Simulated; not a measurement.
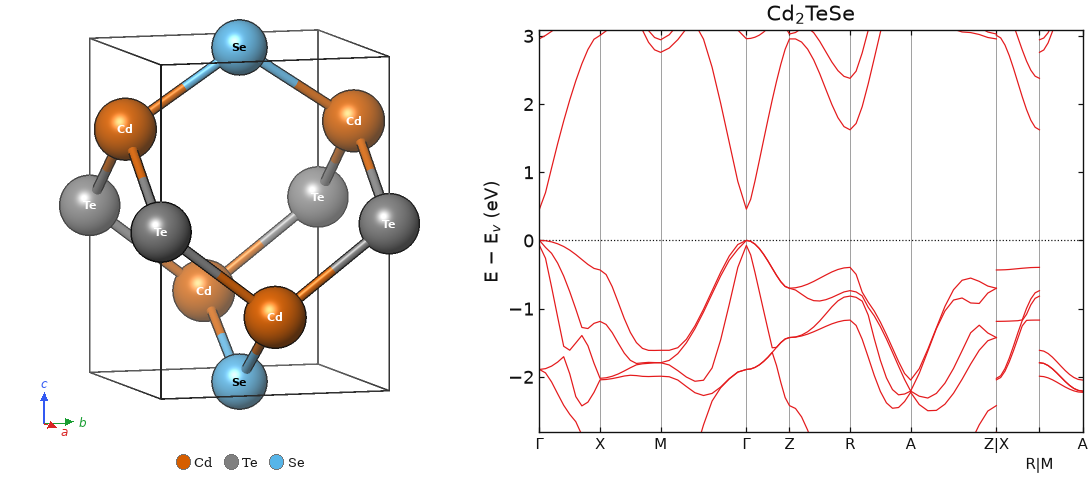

Band structure, beside the structure. Energies are counted from the top of the valence band.

System: Cd$_{2}$TeSe, space group P-4m2, 4 atoms in the cell, relaxed with r2SCAN.

```cif
data_structure
_symmetry_space_group_name_H-M 'P-4m2'
_symmetry_Int_Tables_number 115
_cell_length_a 4.4956
_cell_length_b 4.4956
_cell_length_c 6.3241
_cell_angle_alpha 90.000
_cell_angle_beta 90.000
_cell_angle_gamma 90.000
_cell_volume 127.82
loop_
_atom_site_label
_atom_site_type_symbol
_atom_site_symmetry_multiplicity
_atom_site_Wyckoff_symbol
_atom_site_fract_x
_atom_site_fract_y
_atom_site_fract_z
_atom_site_occupancy
Cd1 Cd 2 g 0.50000 0.00000 0.76782 1
Te1 Te 1 d 0.00000 0.00000 0.50000 1
Se1 Se 1 b 0.50000 0.50000 0.00000 1
```

Computed with an electronic-structure code: PBE, built-in PAW set, no spin polarisation, no spin-orbit coupling, 6×6×4 k mesh, 420 eV cutoff.

Question: Metal, semiconductor or insulator, and what is the gap?

Answer: The material is gapped. The gap along this path is 0.46 eV and direct: both edges lie at Γ.

Question: How many bands meet at the valence-band top?

Answer: Two bands meet at the valence-band top at Γ: it is doubly degenerate (spin aside). The next level lies only 0.07 eV lower.

Question: What are the direct gaps at Γ, M and R?

Answer: The direct gaps are 0.46 eV at Γ, 4.37 eV at M and 2.02 eV at R.

Spin-orbit coupling is left out, which matters for Te and Se. LDA, GGA and most meta-GGA functionals understate gaps. The cell comes from a database of computed structures, and whether it is the stable form of this composition wasn't checked.

Time and hardware: the PBE band structure behind this (4 atoms in its input) took 19 s of wall time on 2 threads of Arm Neoverse V1, with a peak memory of 0.54 GiB. Launch command: `dft run input.yaml --threads 2 --pin off --max-ram 2211MiB --backend cpu --events-out ev --progress --plain --runs-dir out`. The host was shared with other jobs. The program was a development build.
